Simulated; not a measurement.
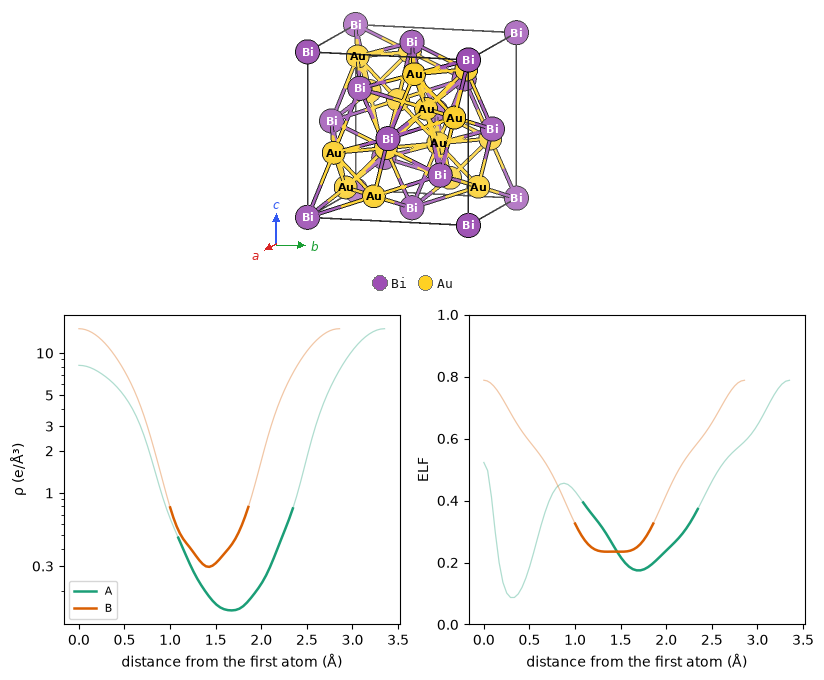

BiAu2. Valence pseudo-density and ELF along straight lines between neighbouring atoms. Thin, pale parts lie inside the atomic spheres. The structure is drawn too.

Space group Fd-3m; a structure from a database of computed crystals, not necessarily the ambient phase; started from the database_227 prototype, which need not be the ambient phase.

Theory: DFT PBE, scalar-relativistic, plane waves, PAW.

The density is the valence pseudo-density of a PAW calculation; it isn't the true density close to the nuclei.

Question: Which curve belongs to which contact (Au–Au and Bi–Au)? The first atom named is at distance zero.

Answer: Curve A: Bi–Au (3.35 Å): ρ at the midpoint is about 0.14 e/Å³; the ELF is about 0.15 at the midpoint; no shared electron pair shows on this line. Curve B: Au–Au (2.86 Å): ρ at the midpoint is about 0.3 e/Å³; the ELF is about 0.25 at the midpoint: no localised pair shows between them.

The PBE cell relaxation behind this (6 atoms in its input) needed 71 s of wall time on one thread of Arm Neoverse V2, with a peak memory of 0.5 GiB. The host was shared, and the program was a development build.
